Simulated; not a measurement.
# What a change does: single-point calculation on AlP

System: AlP (Cm, 4 atoms in the cell).
Method of run A: DFT PBEsol, scalar-relativistic, plane waves, PAW, no spin polarisation.

The structure derives from a Materials Project entry. Text and figures count atoms from 1; the logs count them from 0 in places.

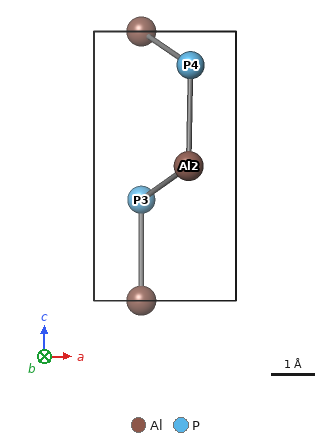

**Figure 1.** The structure as given in the input (ball-and-stick view of the cell of the calculation, along the b axis; atoms are numbered from 1 in the order of the input). Near neighbours in the crystal (not all of them lie inside the picture): Al has 4 P at 2.33 to 2.45 Å; P has 4 Al at 2.33 to 2.45 Å.

### The input, run A
```yaml
crystal:
  lattice:
    - [3.8634827889, 0.0, 0.0]
    - [-1.9317413945, 3.3458742423, 0.0]
    - [0.0, 0.0, 6.34144315]
  atoms:
    - { symbol: Al, position: [0.33333333, 0.66666667, 6.9e-05] }
    - { symbol: Al, position: [0.66666667, 0.33333333, 0.500069] }
    - { symbol: P, position: [0.33333333, 0.66666667, 0.374931] }
    - { symbol: P, position: [0.6801160697, 0.3602321294, 0.874931] }
basis:
  ecutwfc: 420
kpoints:
  mp_grid: { grid: [9, 9, 4] }
hamiltonian:
  xc: pbesol
scf:
  occupations: { method: gaussian, width: 0.02 }
output:
  forces: true
  stress: true
  eigenvalues: true
```

Command:
```bash
dft run input.yaml --threads 1 --pin off --max-ram 1331MiB --backend cpu --events-out ev --progress --plain --runs-dir out
```

Hardware: 1 thread of an x86-64 CPU, shared host.

### Output, shortened to warnings, some set-up lines, iterations and results (run A)
```
Basis set: ecut = 420 eV, 1617 PW (Γ), exchange–correlation on 54×54×90 points (8 copies of the dense FFT grid, shifted against one another)
Symmetry: 2 space group operations
k-points: 95 of 324 (time reversal used)
Initial density: superposition of atomic densities (neutral atoms: chi_scale 0, normalization atom), corrected by the library's trained network
[...]
SCF iter   1: F=—  HF=-2531.426565 eV  |F-HF|=—  |Δ(HF+E_count)|=         —  Δρ=3.42e-3  dr2=1.72e-2  ethr=1.77e-3  ⟨swp⟩=7.7  Hψ=9542  notcnv=0
SCF iter   2: F=—  HF=-2531.421602 eV  |F-HF|=—  |Δ(HF+E_count)|=   4.96e-3  Δρ=1.00e-3  dr2=8.10e-4  ethr=1.07e-4  ⟨swp⟩=3.1  Hψ=3083  notcnv=0
SCF iter   3: F=—  HF=-2531.421587 eV  |F-HF|=—  |Δ(HF+E_count)|=   1.50e-5  Δρ=3.96e-4  dr2=1.20e-4  ethr=5.06e-6  ⟨swp⟩=2.2  Hψ=1768  notcnv=0
SCF iter   4: F=—  HF=-2531.421612 eV  |F-HF|=—  |Δ(HF+E_count)|=   2.49e-5  Δρ=5.74e-5  dr2=2.08e-6  ethr=7.47e-7  ⟨swp⟩=2.1  Hψ=1908  notcnv=0
SCF iter   5: F=—  HF=-2531.421586 eV  |F-HF|=—  |Δ(HF+E_count)|=   2.57e-5  Δρ=3.10e-5  dr2=4.89e-6  ethr=1.30e-8  ⟨swp⟩=3.1  Hψ=2333  notcnv=0
SCF iter   6: F=-2531.421585 eV  HF=-2531.421585 eV  |F-HF|=1.04e-8  |Δ(HF+E_count)|=   1.13e-6  Δρ=3.39e-6  dr2=1.77e-8  ethr=6.25e-10  ⟨swp⟩=5.2  Hψ=6711  notcnv=0
SCF 1 converged in 6 iterations: F = -2531.421585 eV  dr2 = 1.77e-8
SCF converged after 6 iterations
Free energy (F): -2531.421585 eV
Harris-Foulkes:  -2531.421585 eV  (|F-HF|=1.04e-8)
Internal energy: -2531.421585 eV  (E = F + TS)
E sigma→0 (E₀):  -2531.421585 eV
Fermi energy:    5.975970 eV
--- Per-component energies (eV) ---
  E_band       = 7.614249
  E_kinetic    = 186.994293
  E_local      = -166.515932  (includes V_loc(G=0)·N_el)
  E_nonlocal   = 89.702594
  E_hartree    = 50.073538
  E_xc         = -200.956573
  E_vxc        = -179.868126  (∫ρ·V_xc dr)
  E_paw        = -2018.118590  (= ΣΔE_a)
  E_vpaw       = -22.845966  (= ΣTr[D̂ρ^β])
  E_aug_tail   = 0.000001  (compensation charges beyond the density's cutoff)
  E_ewald      = -472.731387
  E_core_change = 0.130470  (= ΣΔE_core)
  E_smearing   = -0.000000  (= −TS)
  E_closure    = -0.000000  (closes the sum)
  Σ components = -2531.421585   (vs F -2531.421585, Δ=0.00e0)
--- Forces (eV/Å), atoms counted from 1 ---
  atom   1  Al    -0.00000000     0.74411960     0.05768897
  atom   2  Al    -0.00000000     0.05046442     0.01085641
  atom   3  P     -0.00000000     0.00172755    -0.00036417
  atom   4  P      0.00000000    -0.79632894    -0.06821745
  max |Σ_I F_I| component: 3.62e-5 eV/Å
--- Stress (GPa, compression-positive) ---
        1.382325       0.000000      -0.000000
        0.000000      -1.296380       0.837331
       -0.000000       0.837343      -0.106498
  P = ⅓ Tr σ = -0.0069 GPa (-0.069 kbar)
```

For run B the input was changed thus:
```diff
-    - [3.8634827889, 0.0, 0.0]
-    - [-1.9317413945, 3.3458742423, 0.0]
-    - [0.0, 0.0, 6.34144315]
+    - [3.7177135833, 0.0, 0.0]
+    - [-1.8588567917, 3.2196344071, 0.0]
+    - [0.0, 0.0, 6.1021805]
-    - { symbol: P, position: [0.6801160697, 0.3602321294, 0.874931] }
+    - { symbol: P, position: [0.66666667, 0.33333333, 0.874931] }
-  xc: pbesol
+  xc: lda
```

How does run B compare with run A?

The total energies belong to different methods, so their difference says nothing on which is more stable or more accurate. The pressure goes from −0.01 to 10.21 GPa. The largest force goes from 0.799 to 0.020 eV/Å. The volume per atom goes from 20.49 to 18.26 Å³. The functional changes from PBEsol to LDA. The number of SCF iterations is the same. The irreducible k-points go from 95 to 36. The plane waves at Γ go from 1617 to 1401.

### Output, shortened to warnings, some set-up lines, iterations and results (run B)
```
Basis set: ecut = 420 eV, 1401 PW (Γ)
Symmetry: 12 space group operations
k-points: 36 of 324 (time reversal used)
Initial density: superposition of atomic densities (neutral atoms: chi_scale 0, normalization atom), corrected by the library's trained network
[...]
SCF iter   1: F=—  HF=-2479.863523 eV  |F-HF|=—  |Δ(HF+E_count)|=         —  Δρ=4.12e-3  dr2=1.07e-2  ethr=1.77e-3  ⟨swp⟩=7.6  Hψ=3557  notcnv=0
SCF iter   2: F=—  HF=-2479.860125 eV  |F-HF|=—  |Δ(HF+E_count)|=   3.40e-3  Δρ=1.87e-3  dr2=1.41e-3  ethr=6.69e-5  ⟨swp⟩=2.6  Hψ=1083  notcnv=0
SCF iter   3: F=—  HF=-2479.859830 eV  |F-HF|=—  |Δ(HF+E_count)|=   2.95e-4  Δρ=4.14e-4  dr2=9.75e-5  ethr=8.84e-6  ⟨swp⟩=2.1  Hψ=696  notcnv=0
SCF iter   4: F=—  HF=-2479.859816 eV  |F-HF|=—  |Δ(HF+E_count)|=   1.43e-5  Δρ=3.19e-5  dr2=5.14e-7  ethr=6.09e-7  ⟨swp⟩=2.2  Hψ=695  notcnv=0
SCF iter   5: F=-2479.859816 eV  HF=-2479.859816 eV  |F-HF|=6.27e-10  |Δ(HF+E_count)|=   2.21e-8  Δρ=5.70e-6  dr2=1.14e-8  ethr=3.22e-9  ⟨swp⟩=2.3  Hψ=733  notcnv=0
SCF iter   6: F=-2479.859816 eV  HF=-2479.859816 eV  |F-HF|=7.51e-10  |Δ(HF+E_count)|=   2.36e-9  Δρ=9.24e-7  dr2=9.81e-10  ethr=7.15e-11  ⟨swp⟩=3.3  Hψ=2195  notcnv=0
SCF 1 converged in 6 iterations: F = -2479.859816 eV  dr2 = 9.81e-10
SCF converged after 6 iterations
Free energy (F): -2479.859816 eV
Harris-Foulkes:  -2479.859816 eV  (|F-HF|=7.51e-10)
Internal energy: -2479.859816 eV  (E = F + TS)
E sigma→0 (E₀):  -2479.859816 eV
Fermi energy:    6.939755 eV
--- Per-component energies (eV) ---
  E_band       = 19.605643
  E_kinetic    = 195.548835
  E_local      = -153.603912  (includes V_loc(G=0)·N_el)
  E_nonlocal   = 95.563210
  E_hartree    = 46.276175
  E_xc         = -204.596895
  E_vxc        = -184.775954  (∫ρ·V_xc dr)
  E_paw        = -1968.032942  (= ΣΔE_a)
  E_vpaw       = -25.678622  (= ΣTr[D̂ρ^β])
  E_aug_tail   = -0.000003  (compensation charges beyond the density's cutoff)
  E_ewald      = -491.360420
  E_core_change = 0.346136  (= ΣΔE_core)
  E_smearing   = -0.000000  (= −TS)
  E_closure    = -0.000000  (closes the sum)
  Σ components = -2479.859816   (vs F -2479.859816, Δ=0.00e0)
--- Forces (eV/Å), atoms counted from 1 ---
  atom   1  Al     0.00000000    -0.00000000     0.01991514
  atom   2  Al     0.00000000     0.00000000     0.01991514
  atom   3  P      0.00000000    -0.00000000    -0.01990595
  atom   4  P      0.00000000     0.00000000    -0.01990595
  max |Σ_I F_I| component: 1.84e-5 eV/Å
--- Stress (GPa, compression-positive) ---
       10.163720      -0.000000       0.000000
       -0.000000      10.163720       0.000000
        0.000000       0.000000      10.307506
  P = ⅓ Tr σ = 10.2116 GPa (102.116 kbar)
```

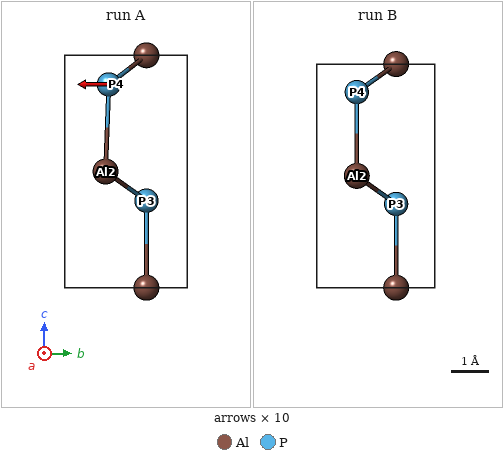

**Figure 2.** The two input geometries at one scale (ball-and-stick view of the cell of the calculation, along the a axis). The red arrows on the first give the shifts of the atoms relative to the cell, magnified 10 times. A P atom moves most relative to the cell: 0.087 Å. Al stays in place. Cell: a = b 3.863 → 3.718 Å (−3.8 %), c 6.341 → 6.102 Å (−3.8 %). Volume −10.9 %. Among the contacts that change: Al–P 2.453 → 2.278 Å, Al–P 2.377 → 2.287 Å, Al–P 2.326 → 2.278 Å.

### The two runs side by side

| quantity | run A | run B |
| --- | --- | --- |
| outcome | converged | converged |
| free energy per atom (eV) | −632.8554 | −619.9650 |
| gap on the mesh (eV) | 1.73 | 1.73 |
| pressure (GPa) | −0.01 | 10.21 |
| volume per atom (Å³) | 20.49 | 18.26 |
| largest force (eV/Å) | 0.799 | 0.020 |
| SCF iterations | 6 | 6 |
| irreducible k-points | 95 | 36 |
| plane waves at Γ | 1617 | 1401 |
| wall time (shared host) | 15 s | 4.5 s |

For run B: The cell is under a pressure of 10.2 GPa at this level, so it is not at its volume of zero pressure.
